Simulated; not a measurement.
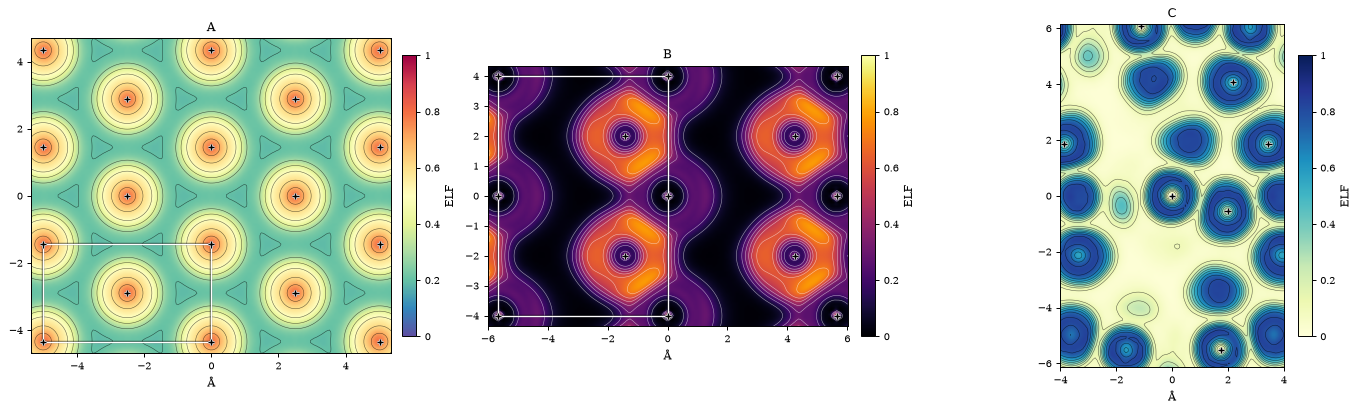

The electron localisation function of 3 systems, each on a plane through atoms (crosses mark nuclei in the plane).

The calculation used DFT PBEsol, scalar-relativistic, plane waves, PAW.

System 1: Au, the (001) plane of the conventional cell. Space group C2/m; not relaxed (largest force 1.8 eV/Å).

```xyz
12
Lattice="-4.0910 2.0455 2.0455 0.0000 -2.0455 2.0455 8.8640 7.8410 7.8410" Properties=species:S:1:pos:R:3 pbc="T T T"
Au    2.7274    4.7727    6.8182
Au    4.7729    4.7727    4.7727
Au    0.0000    5.1138    5.1138
Au    2.0455    3.0683    5.1138
Au    2.7274    6.8183    8.8638
Au    4.7729    6.8183    6.8183
Au   -2.0455    1.0227    3.0682
Au    0.0000    1.0227    1.0227
Au    4.7730    8.8638    8.8638
Au    6.8185    6.8183    8.8638
Au    0.0000    3.0683    3.0683
Au    2.0455    1.0228    3.0683
```

System 2: GaAs, the (101) plane of the conventional cell. Space group F-43m.

System 3: ZrO2, the (110) plane of the calculation cell. Space group P2₁/c; a structure from a database of computed crystals, not necessarily the ambient phase.

```cif
data_structure
_symmetry_space_group_name_H-M 'P 1'
_symmetry_Int_Tables_number 1
_cell_length_a 6.7281
_cell_length_b 7.3114
_cell_length_c 7.3114
_cell_angle_alpha 90.920
_cell_angle_beta 116.257
_cell_angle_gamma 116.257
_cell_volume 279.06
loop_
_atom_site_label
_atom_site_type_symbol
_atom_site_fract_x
_atom_site_fract_y
_atom_site_fract_z
_atom_site_occupancy
Zr1 Zr 0.20939 0.44448 0.48772 1
Zr2 Zr 0.20939 0.94448 0.98772 1
Zr3 Zr 0.70939 0.48772 0.94448 1
Zr4 Zr 0.70939 0.98772 0.44448 1
Zr5 Zr 0.29061 0.01228 0.55552 1
Zr6 Zr 0.29061 0.51228 0.05552 1
Zr7 Zr 0.79061 0.05552 0.01228 1
Zr8 Zr 0.79061 0.55552 0.51228 1
O1 O 0.15876 0.69611 0.53268 1
O2 O 0.15876 0.19611 0.03268 1
O3 O 0.65876 0.03268 0.69611 1
O4 O 0.65876 0.53268 0.19611 1
O5 O 0.97966 0.39439 0.13666 1
O6 O 0.97966 0.89439 0.63666 1
O7 O 0.52034 0.36334 0.60561 1
O8 O 0.52034 0.86334 0.10561 1
O9 O 0.47966 0.13666 0.89439 1
O10 O 0.47966 0.63666 0.39439 1
O11 O 0.02034 0.10561 0.36334 1
O12 O 0.02034 0.60561 0.86334 1
O13 O 0.34124 0.46732 0.80389 1
O14 O 0.34124 0.96732 0.30389 1
O15 O 0.84124 0.80389 0.96732 1
O16 O 0.84124 0.30389 0.46732 1
```

Match each panel to its system.

Panel A is system 1, Au: the plane holds Au. Au–Au (2.89 Å): the ELF is about 0.20 at the midpoint: no shared electron pair shows on this line. Panel B is system 2, GaAs: the plane holds Ga and As. Ga–As (2.45 Å): the ELF peaks at about 0.80 between the atoms (localised, covalent bonding). Panel C is system 3, ZrO2: the plane holds Zr and O. Zr–O (2.06 Å): the ELF peaks at about 0.85 in the valence shell of O, 0.6 Å from its nucleus, and drops to about 0.25 between the two atoms: no shared electron pair shows on this line.

Wall times: PBEsol cell relaxation (2 atoms), 1.8 s on 4 threads; PBEsol single point (2 runs, 6 to 24 atoms), 2.7 to 25 s each on 2 to 4 threads. They ran on AMD EPYC 9R45 (Zen 5) or Arm Neoverse V2. Launch command of the longest: `dft run input.yaml --threads 2 --pin off --max-ram 5120MiB --backend cpu --events-out ev --progress --plain --runs-dir out`. Each time covers all that its run computed. The hosts were shared, so the times are rough. The program was a development build.
